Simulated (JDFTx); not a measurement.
```
CELL_PARAMETERS angstrom
2.97332 0.00000 0.00000
0.00000 2.97332 0.00000
0.00000 0.00000 2.97332
ATOMIC_POSITIONS crystal
Ru 0.00000 0.00000 0.00000
Si 0.50000 0.50000 0.50000
```

Space group Pm-3m; a cell that goes back to a database of computed crystals (as listed there, or changed since), not necessarily the ambient phase; computed pressure about −15 GPa in this cell.

Computed with Kohn-Sham DFT of a periodic cell, PBEsol, PseudoDojo-SR-PBEsol-0.4.1-standard (JDFTx 1.7.0 (patched build)).

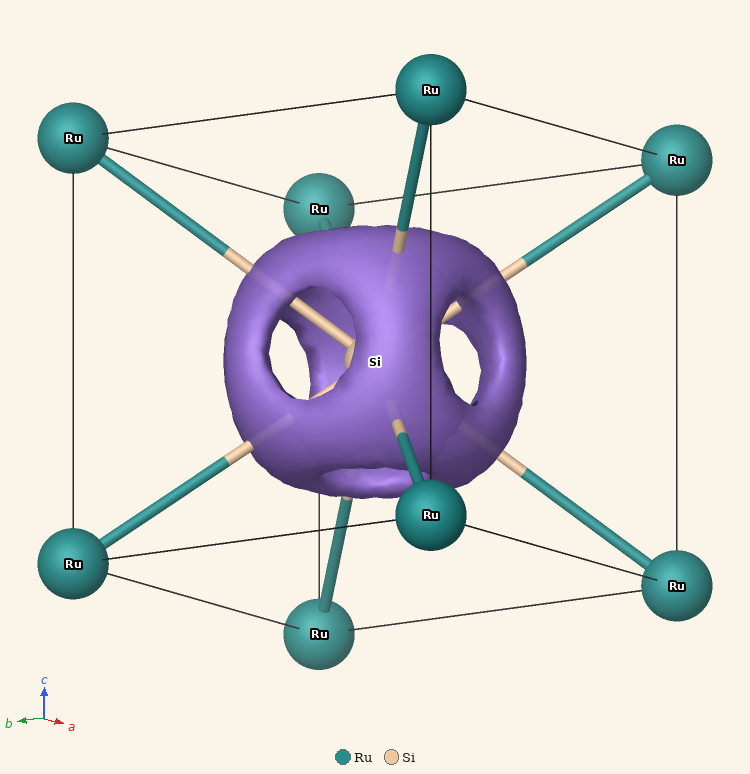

SiRu. Isosurface of the ELF at 0.6 (purple), seen at an oblique angle. Core shells and regions of very low density are left out. Sticks mark near contacts.

In a pseudopotential calculation such maps are meaningful between the atoms, not at the nuclei.

Q: Describe the localisation domains.

A: At this value the surface marks out one region wrapped around Si (its valence shell), counted in one cell of 2 atoms. Regions shared between cells count once. Along the contacts the grid gives the following. Si–Ru (2.57 Å): the ELF peaks at about 0.70 in the valence shell of Si, 0.9 Å from its nucleus, and is about 0.40 at the midpoint.

Run time: a run of the PBEsol equation of state behind this (2 atoms in its input) took 56 s of wall time on one thread of Arm Neoverse V1. Command: `jdftx -c 1 -i SiRu.in -o SiRu.out`. The host was shared with other jobs, which can slow a run.
